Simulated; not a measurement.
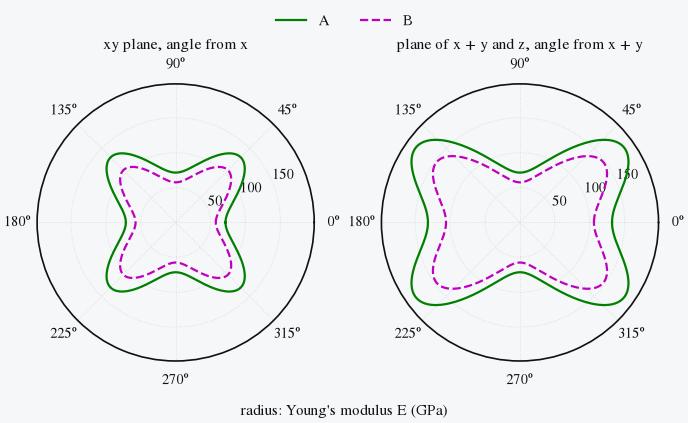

The figure compares two calculations of the directional Young's modulus. The first is for LiGa, space group Fd-3m (No. 227).

The given structure:
```yaml
crystal:
  lattice:
    - [0.00000, 2.93741, 2.93741]
    - [2.93741, 0.00000, 2.93741]
    - [2.93741, 2.93741, 0.00000]
  atoms:
    - { symbol: Li, position: [0.00000, 0.00000, 0.00000] }
    - { symbol: Li, position: [0.25000, 0.25000, 0.25000] }
    - { symbol: Ga, position: [0.50000, 0.50000, 0.50000] }
    - { symbol: Ga, position: [0.75000, 0.75000, 0.75000] }
```

Calculation: elastic stress-strain coefficients at zero temperature from small strains of the given cell, Voigt order xx yy zz yz xz xy, Cartesian axes of the cell vectors; plane waves with PAW datasets, Γ-centred k mesh. Level: LDA, no spin polarisation.

wave cutoff 420 eV; k mesh 12×12×12; occupations Fermi–Dirac; smearing width 0.15 eV; ions relaxed; strain amplitude 0.005.

In the second, the cell is expanded by 5.8 % in volume, to 13.40 Å³/atom.

Q: Which of A and B is the second calculation, and what did the change do?

A: B. The bulk modulus falls from 80.1 to 62.8 GPa (−22 %), the shear modulus falls from 52.2 to 42.2 GPa (−19 %), the least Young's modulus over all directions falls from 71.4 to 57.4 GPa (−20 %) and the largest falls from 183.7 to 147.5 GPa (−20 %). The shift of the bulk modulus amounts to a pressure derivative K′ = −d ln K/d ln V of 4.33.

For both, limits of the calculation: metal sensitive to the k mesh.

Of two timed runs behind this (LDA elastic-constant; inputs of 4 atoms), the shorter took 1.8 min of wall time and the longer 1.9 min, on one thread of Arm Neoverse V2. Launch command: `dft run input.yaml --threads 1 --pin off --max-ram 3072MiB --backend cpu --events-out ev --progress --plain --runs-dir out`. The hosts were shared, and the program was a development build.
